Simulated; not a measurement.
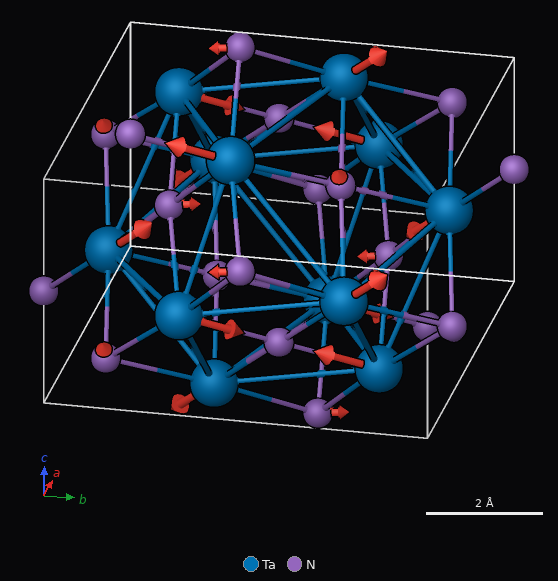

The lowest optical mode of a crystal of Ta4N5, space group I4/m (No. 87), at the zone centre. The red arrows give the relative displacements of the atoms. The picture is a ball-and-stick view of the conventional cell (2 times the calculation's cell), seen from a free direction. Lengths and directions refer to the drawn axes.

Level of theory: DFT LDA, scalar-relativistic, plane waves, PAW.

Input
```yaml
crystal:
  lattice:
    - [-3.391879313, 3.391879313, 2.1152421016]
    - [3.391879313, -3.391879313, 2.1152421016]
    - [3.391879313, 3.391879313, -2.1152421016]
  atoms:
    - { symbol: Ta, position: [0.7846847702, 0.6049050536, 0.3895898238] }
    - { symbol: Ta, position: [0.3950949464, 0.7846847702, 0.1797797166] }
    - { symbol: Ta, position: [0.6049050536, 0.2153152298, 0.8202202834] }
    - { symbol: Ta, position: [0.2153152298, 0.3950949464, 0.6104101762] }
    - { symbol: "N", position: [0.5, 0.5, 0.0] }
    - { symbol: "N", position: [0.9079668579, 0.3063401452, 0.2143070032] }
    - { symbol: "N", position: [0.6936598548, 0.9079668579, 0.6016267127] }
    - { symbol: "N", position: [0.3063401452, 0.0920331421, 0.3983732873] }
    - { symbol: "N", position: [0.0920331421, 0.6936598548, 0.7856929968] }
basis:
  ecutwfc: 420
kpoints:
  mp_grid: { grid: [10, 10, 10] }
hamiltonian:
  xc: lda
scf:
  occupations: { method: fermi_dirac, width: 0.15 }
output:
  eigenvalues: true
phonons:
  method: dfpt
  eigenvectors: true
```

Command:
```bash
dft run input.yaml --threads 4 --pin off --max-ram 12288MiB --backend cpu --events-out ev --progress --plain --runs-dir out
```

The frequencies depend somewhat on the k-mesh and the smearing.

**Is this crystal at a minimum with respect to the drawn distortion?**

Yes: this softest mode has a real frequency, and so have all others here. That speaks for this wave vector alone: the rest of the zone isn't judged here. This is the B_g mode at 114 cm⁻¹, the lowest optical level, Raman-active by symmetry. The N (2b) atoms stay at rest; atoms of one kind move against one another, with no net shift of any sublattice; the kinetic energy is shared as Ta 99 %, N 1 %.

Cost: the LDA phonon run behind this took 11 min (wall time) on 4 threads of Intel Xeon at 2.5 GHz (Skylake/Cascade Lake), with a peak memory of 4 GiB. The host was shared, and the program was a development build.
